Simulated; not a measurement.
## Fe: a changed input and its effect

System: Fe (2 atoms in the cell).
Method of run A: Kohn-Sham DFT of a periodic cell, HSE03, built-in PAW, spin-polarised.

The structure derives from a Materials Project entry. Text and figures count atoms from 1; the logs count them from 0 in places.

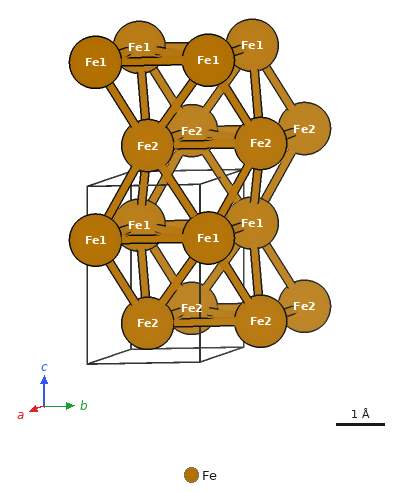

**Figure 1.** The structure (ball-and-stick view of the cell of the calculation, repeated 2 × 2 × 2, seen slightly off an axis; atoms are numbered from 1 in the order of the input).

Input file, run A:
```yaml
crystal:
  lattice:
    - [2.384466957, 0.0, 0.0]
    - [-1.1922334785, 2.0650089592, 0.0]
    - [0.0, 0.0, 3.7635056374]
  atoms:
    - { symbol: Fe, position: [0.6666666667, 0.3333333333, 0.75], spin: 3.0 }
    - { symbol: Fe, position: [0.3333333333, 0.6666666667, 0.25], spin: 3.0 }
hamiltonian:
  xc: { exchange: pbe, correlation: pbe, exx: { coeff: 0.25, omega: 0.3 } }
  pseudopotentials: { kind: paw }
magnetization:
  spin_polarized: true
kpoints:
  mp_grid: { grid: [6, 6, 4] }
scf:
  occupations: { method: fermi_dirac, width: 0.05 }
output:
  forces: true
  stress: true
  eigenvalues: true
```

Command:
```bash
dft run input.yaml --threads 2 --pin off --max-ram 5632MiB --backend cpu --events-out ev --progress --plain --runs-dir out
```

Hardware: 2 threads of Arm Neoverse V1, 24 GiB of memory available, shared host.

Output, shortened to warnings, some set-up lines, iterations and results (run A):
```
Warning: output.stress: scf.convergence.dr2_threshold = 1e-7 eV (the SCF's general default) is looser than the 2e-10 eV advised for a printed stress (1e-10 eV for each atom of the cell: 2). What an SCF threshold leaves in a stress goes as its square root, and in the free energy as the threshold itself, and one threshold admits the most on a small cell: of the crystals measured, under no hybrid …
Warning: output.stress: scf.exx.energy_threshold = 1e-6 eV is looser than the 2e-8 eV advised for a stress under a hybrid functional (1e-8 eV for each atom of the cell: 2). Every SCF of the exchange loop can meet its threshold on dr2 while the loop round them stops early: no threshold on dr2 bounds what that leaves in the stress. Set scf.exx.energy_threshold to 2e-8 eV or tighter. The threshold …
Basis set: ecut = 420 eV, 373 PW (Γ), exchange–correlation on 32×32×54 points (8 copies of the dense FFT grid, shifted against one another)
Symmetry: 24 space group operations
k-points: 21 of 144
Initial density: superposition of atomic densities (chi_scale 0.1, normalization cell)
[...]
SCF iter   1: F=—  HF=-8959.409492 eV  |F-HF|=—  |Δ(HF+E_count)|=         —  Δρ=1.74e-1 (↑1.74e-1 ↓9.07e-2)  dr2=1.14e0  dr2_m=2.82e0  M=3.605 μB ∫|m|=3.624 μB  β_m=0.30  …
SCF iter   2: F=—  HF=-8959.556121 eV  |F-HF|=—  |Δ(HF+E_count)|=   1.47e-1  Δρ=1.29e-1 (↑1.29e-1 ↓8.34e-2)  dr2=3.65e-1  dr2_m=1.87e0  M=3.350 μB ∫|m|=3.388 μB  β_m=0.30  …
SCF iter   3: F=—  HF=-8959.653787 eV  |F-HF|=—  |Δ(HF+E_count)|=   9.77e-2  Δρ=8.92e-2 (↑8.54e-2 ↓8.92e-2)  dr2=5.58e-3  dr2_m=1.29e0  M=3.110 μB ∫|m|=3.168 μB  β_m=0.30  …
SCF iter   4: F=—  HF=-8959.823144 eV  |F-HF|=—  |Δ(HF+E_count)|=   1.69e-1  Δρ=9.72e-2 (↑9.72e-2 ↓8.39e-2)  dr2=2.71e-2  dr2_m=1.39e0  M=2.668 μB ∫|m|=2.755 μB  β_m=0.30  …
SCF iter   5: F=—  HF=-8959.960969 eV  |F-HF|=—  |Δ(HF+E_count)|=   1.38e-1  Δρ=8.34e-2 (↑8.34e-2 ↓8.20e-2)  dr2=2.14e-3  dr2_m=1.16e0  M=2.381 μB ∫|m|=2.485 μB  β_m=0.30  …
[... 91 lines ...]
SCF 5 converged in 9 iterations: F = -8956.218356 eV  dr2 = 1.46e-10
SCF iter   1: F=—  HF=-8956.218360 eV  |F-HF|=—  |Δ(HF+E_count)|=         —  Δρ=4.75e-6 (↑3.36e-6 ↓4.75e-6)  dr2=5.43e-10  dr2_m=2.52e-9  M=5.354 μB ∫|m|=5.802 μB  β_m=0.30  …
SCF iter   2: F=—  HF=-8956.218359 eV  |F-HF|=—  |Δ(HF+E_count)|=   1.90e-7  Δρ=3.93e-6 (↑3.39e-6 ↓3.93e-6)  dr2=1.58e-10  dr2_m=2.14e-9  M=5.354 μB ∫|m|=5.802 μB  β_m=0.65  …
SCF iter   3: F=-8956.218359 eV  HF=-8956.218359 eV  |F-HF|=1.46e-11  |Δ(HF+E_count)|=   2.16e-8  Δρ=1.16e-6 (↑5.49e-7 ↓1.16e-6)  dr2=4.92e-11  dr2_m=1.21e-10  M=5.354 μB …
SCF 6 converged in 3 iterations: F = -8956.218359 eV  dr2 = 4.92e-11
  Residual-converged pass: ⟨swp⟩=3.0  Hψ=1692  notcnv=0  max |occ|·‖R‖ = 9.6e-7 eV (tolerance 9.7e-7 eV)  dr2=5.01e-11  dr2_m=1.19e-10  dr2_onsite=9.86e-11  max |Δocc| = 3.9e-13
hybrid outer 5: dexx = +5.548e-9 eV, tail = 2.90e-9 eV, Δε = 4.26e-4 eV (about 1.32e-4 eV left of the loop's levels), ΔF = 9.25e-18 eV/Å (tail 2.86e-18)
at 22 of the mixer's solves, all of them in the SCFs whose states led to this one, it left a direction of its history that read negative out of its fit and stepped the other way along it
this state was not tested for a lower state beside it, because the functional holds exact exchange (a hybrid, or Hartree-Fock), whose exchange loop this test does not read (fock_operator); the stability check (scf.self_checks: high) cannot read this state: a pseudopotential is PAW: the check reads …
hybrid SCF converged: 5 outer / 71 inner (+24 warm-up), last move |dexx| = 5.55e-9 eV, tail = 2.90e-9 eV
Magnetization: 5.3539 μB (18.6769 up, 13.3231 down)
Absolute magnetization: 5.8055 μB (∫|ρ↑−ρ↓|, with the PAW one-centre terms)
Spin contamination: 0.2070 ħ² per cell (⟨S²⟩ above its minimum at these occupations)
Per-site moments (μB) at R_I (Å): [(2.7749966167053226, 0.9617728516411974), (2.7749966167053226, 0.9617728516411974)]
Free energy (F): -8956.218360 eV
Frozen-core exchange: fock
Harris-Foulkes:  -8956.218360 eV  (|F-HF|=1.46e-11)
Internal energy: -8956.210291 eV  (E = F + TS)
E sigma→0 (E₀):  -8956.214325 eV
Entropy (-TS):   -0.008069 eV (-4.035 meV/atom)
Fermi energy:    24.040950 eV
--- Per-component energies (eV) ---
  E_band       = -356.863945
  E_kinetic    = 717.301815
  E_local      = -3635.905892  (includes V_loc(G=0)·N_el)
  E_nonlocal   = 444.718651
  E_hartree    = 1564.479913
  E_xc         = -195.296670
  E_vxc        = -248.691567  (∫ρ·V_xc dr)
  E_exx        = -144.340323  (= α·E_x^exact, valence–valence)
  E_paw        = -2638.633256  (= ΣΔE_a)
  E_vpaw       = -474.568386  (= ΣTr[D̂ρ^β])
  E_aug_tail   = 0.001800  (compensation charges beyond the density's cutoff)
  E_ewald      = -5068.129890
  E_core_change = -0.406437  (= ΣΔE_core)
  E_smearing   = -0.008069  (= −TS)
  E_closure    = -0.000000  (closes the sum)
  Σ components = -8956.218360   (vs F -8956.218360, Δ=0.00e0)
--- Forces (eV/Å), atoms counted from 1 ---
  atom   1  Fe     0.00000000     0.00000000     0.00000000
  atom   2  Fe     0.00000000    -0.00000000    -0.00000000
  max |Σ_I F_I| component: 4.63e-18 eV/Å
--- Stress (GPa, compression-positive) ---
       77.244378       0.000000      -0.000000
        0.000000      77.244378       0.000000
       -0.000000       0.000000     127.043711
  P = ⅓ Tr σ = 93.8442 GPa (938.442 kbar)
```

The input of run B differs as follows (lines with − go, lines with + come):
```diff
-    - [2.384466957, 0.0, 0.0]
-    - [-1.1922334785, 2.0650089592, 0.0]
-    - [0.0, 0.0, 3.7635056374]
+    - [2.417820465, 0.0, 0.0]
+    - [-1.2089102325, 2.0938939445, 0.0]
+    - [0.0, 0.0, 3.816148898]
```

What does this change do to the results?

With the same functional and potentials, run B lies 203.7 meV per atom lower. The pressure goes from 93.84 to 72.37 GPa. The volume per atom goes from 9.27 to 9.66 Å³. The cell is scaled evenly with the atoms at fixed fractional positions, so −ΔP/Δ ln V estimates the bulk modulus midway between the two volumes: about 520 GPa. The SCF takes 101 iterations against 95. The plane waves at Γ go from 373 to 379.

Output, shortened to warnings, some set-up lines, iterations and results (run B):
```
Warning: output.stress: scf.convergence.dr2_threshold = 1e-7 eV (the SCF's general default) is looser than the 2e-10 eV advised for a printed stress (1e-10 eV for each atom of the cell: 2). What an SCF threshold leaves in a stress goes as its square root, and in the free energy as the threshold itself, and one threshold admits the most on a small cell: of the crystals measured, under no hybrid …
Warning: output.stress: scf.exx.energy_threshold = 1e-6 eV is looser than the 2e-8 eV advised for a stress under a hybrid functional (1e-8 eV for each atom of the cell: 2). Every SCF of the exchange loop can meet its threshold on dr2 while the loop round them stops early: no threshold on dr2 bounds what that leaves in the stress. Set scf.exx.energy_threshold to 2e-8 eV or tighter. The threshold …
Basis set: ecut = 420 eV, 379 PW (Γ), exchange–correlation on 36×36×54 points (8 copies of the dense FFT grid, shifted against one another)
Symmetry: 24 space group operations
k-points: 21 of 144
Initial density: superposition of atomic densities (chi_scale 0.1, normalization cell)
[...]
SCF iter   1: F=—  HF=-8959.671816 eV  |F-HF|=—  |Δ(HF+E_count)|=         —  Δρ=1.45e-1 (↑1.45e-1 ↓7.19e-2)  dr2=9.86e-1  dr2_m=1.95e0  M=3.939 μB ∫|m|=3.958 μB  β_m=0.30  …
SCF iter   2: F=—  HF=-8959.788621 eV  |F-HF|=—  |Δ(HF+E_count)|=   1.17e-1  Δρ=1.11e-1 (↑1.11e-1 ↓6.99e-2)  dr2=3.17e-1  dr2_m=1.40e0  M=3.656 μB ∫|m|=3.694 μB  β_m=0.30  …
SCF iter   3: F=—  HF=-8959.864488 eV  |F-HF|=—  |Δ(HF+E_count)|=   7.59e-2  Δρ=7.25e-2 (↑6.80e-2 ↓7.25e-2)  dr2=6.01e-3  dr2_m=8.71e-1  M=3.498 μB ∫|m|=3.556 μB  β_m=0.30  …
SCF iter   4: F=—  HF=-8959.994901 eV  |F-HF|=—  |Δ(HF+E_count)|=   1.30e-1  Δρ=8.11e-2 (↑8.11e-2 ↓6.72e-2)  dr2=3.04e-2  dr2_m=9.72e-1  M=3.116 μB ∫|m|=3.196 μB  β_m=0.30  …
SCF iter   5: F=—  HF=-8960.095818 eV  |F-HF|=—  |Δ(HF+E_count)|=   1.01e-1  Δρ=7.18e-2 (↑7.18e-2 ↓6.88e-2)  dr2=2.63e-3  dr2_m=8.74e-1  M=2.826 μB ∫|m|=2.927 μB  β_m=0.30  …
[... 100 lines ...]
SCF iter  10: F=-8956.625796 eV  HF=-8956.625796 eV  |F-HF|=7.28e-11  |Δ(HF+E_count)|=   2.91e-8  Δρ=1.78e-6 (↑1.78e-6 ↓1.19e-6)  dr2=2.51e-10  dr2_m=3.37e-10  M=5.360 μB …
SCF 8 converged in 10 iterations: F = -8956.625796 eV  dr2 = 2.51e-10
SCF iter   1: F=—  HF=-8956.625800 eV  |F-HF|=—  |Δ(HF+E_count)|=         —  Δρ=2.94e-6 (↑2.30e-6 ↓2.94e-6)  dr2=2.22e-9  dr2_m=6.01e-10  M=5.360 μB ∫|m|=5.869 μB  β_m=0.30  …
SCF iter   2: F=-8956.625800 eV  HF=-8956.625800 eV  |F-HF|=1.26e-10  |Δ(HF+E_count)|=   1.41e-7  Δρ=2.15e-6 (↑7.72e-7 ↓2.15e-6)  dr2=7.66e-10  dr2_m=2.75e-10  M=5.360 μB …
SCF 9 converged in 2 iterations: F = -8956.625800 eV  dr2 = 7.66e-10
  Residual-converged pass: ⟨swp⟩=2.5  Hψ=1649  notcnv=0  max |occ|·‖R‖ = 9.5e-7 eV (tolerance 9.5e-7 eV)  dr2=7.66e-10  dr2_m=2.76e-10  dr2_onsite=2.08e-10  max |Δocc| = 4.5e-13
hybrid outer 8: dexx = +1.946e-9 eV, tail = 1.10e-8 eV, Δε = 2.66e-4 eV (about 1.47e-4 eV left of the loop's levels), ΔF = 9.25e-18 eV/Å (tail 5.12e-18)
at 4 of the mixer's solves, all of them in the SCFs whose states led to this one, it left a direction of its history that read negative out of its fit and stepped the other way along it
this state was not tested for a lower state beside it, because the functional holds exact exchange (a hybrid, or Hartree-Fock), whose exchange loop this test does not read (fock_operator); the stability check (scf.self_checks: high) cannot read this state: a pseudopotential is PAW: the check reads …
hybrid SCF converged: 8 outer / 73 inner (+28 warm-up), last move |dexx| = 1.95e-9 eV, tail = 1.10e-8 eV
Magnetization: 5.3599 μB (18.6800 up, 13.3200 down)
Absolute magnetization: 5.8727 μB (∫|ρ↑−ρ↓|, with the PAW one-centre terms)
Spin contamination: 0.2270 ħ² per cell (⟨S²⟩ above its minimum at these occupations)
Per-site moments (μB) at R_I (Å): [(2.794969324028886, 0.9752259625867343), (2.7949693240288864, 0.9752259625867343)]
Free energy (F): -8956.625800 eV
Frozen-core exchange: fock
Harris-Foulkes:  -8956.625800 eV  (|F-HF|=1.26e-10)
Internal energy: -8956.619104 eV  (E = F + TS)
E sigma→0 (E₀):  -8956.622452 eV
Entropy (-TS):   -0.006695 eV (-3.348 meV/atom)
Fermi energy:    23.015378 eV
--- Per-component energies (eV) ---
  E_band       = -390.262426
  E_kinetic    = 713.802999
  E_local      = -3740.175807  (includes V_loc(G=0)·N_el)
  E_nonlocal   = 444.614112
  E_hartree    = 1600.719998
  E_xc         = -194.493426
  E_vxc        = -247.613168  (∫ρ·V_xc dr)
  E_exx        = -144.107481  (= α·E_x^exact, valence–valence)
  E_paw        = -2638.359633  (= ΣΔE_a)
  E_vpaw       = -474.118339  (= ΣTr[D̂ρ^β])
  E_aug_tail   = 0.002290  (compensation charges beyond the density's cutoff)
  E_ewald      = -4998.215720
  E_core_change = -0.406437  (= ΣΔE_core)
  E_smearing   = -0.006695  (= −TS)
  E_closure    = -0.000000  (closes the sum)
  Σ components = -8956.625800   (vs F -8956.625800, Δ=0.00e0)
--- Forces (eV/Å), atoms counted from 1 ---
  atom   1  Fe     0.00000000     0.00000000     0.00000000
  atom   2  Fe     0.00000000    -0.00000000     0.00000000
  max |Σ_I F_I| component: 0.00e0 eV/Å
--- Stress (GPa, compression-positive) ---
       56.642690       0.000000       0.000000
       -0.000000      56.642690       0.000000
        0.000000       0.000000     103.816622
  P = ⅓ Tr σ = 72.3673 GPa (723.673 kbar)
```

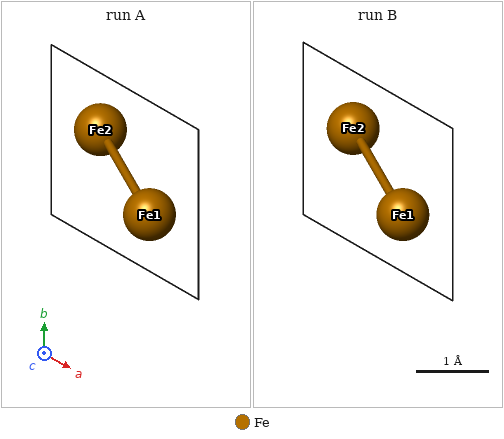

**Figure 2.** The two input geometries at one scale (ball-and-stick view of the cell of the calculation, along the c axis). No atom moves by more than 0.005 Å relative to the cell. The drawn cell changes as follows: a = b 2.384 → 2.418 Å (+1.4 %), c 3.764 → 3.816 Å (+1.4 %); the volume changes by +4.3 %. Among the contacts that change: Fe1–Fe1 2.384 → 2.418 Å, Fe1–Fe2 2.332 → 2.364 Å.

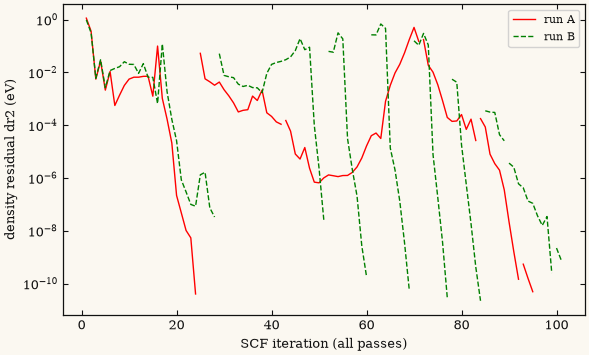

**Figure 3.** Convergence of the two runs: density residual dr2 against the SCF iteration. A break in a curve parts two SCF passes. Run A takes 95 iterations in all, and run B takes 101.

The two runs side by side:

| quantity | run A | run B |
| --- | --- | --- |
| outcome | converged | converged |
| free energy per atom (eV) | −4478.1092 | −4478.3129 |
| energy per atom, smearing taken to zero (eV) | −4478.1072 | −4478.3112 |
| gap on the mesh (eV) | 0.00 | 0.00 |
| net moment of the cell (μB) | 5.35 | 5.36 |
| absolute moment of the cell (μB) | 5.81 | 5.87 |
| pressure (GPa) | 93.84 | 72.37 |
| volume per atom (Å³) | 9.27 | 9.66 |
| largest force (eV/Å) | 0.000 | 0.000 |
| SCF iterations | 95 | 101 |
| irreducible k-points | 21 | 21 |
| plane waves at Γ | 373 | 379 |
| wall time (shared host) | 37 s | 39 s |

For both runs: Warnings: no lower state was ruled out; the exchange loop's threshold is looser than advised for the stress; the SCF threshold is looser than advised for the printed stress; the exchange loop started without a semilocal seed. Points of doubt noted for this run: state may lie high. The k-point mesh may be coarse for a cell of this size, so the results may not be converged.
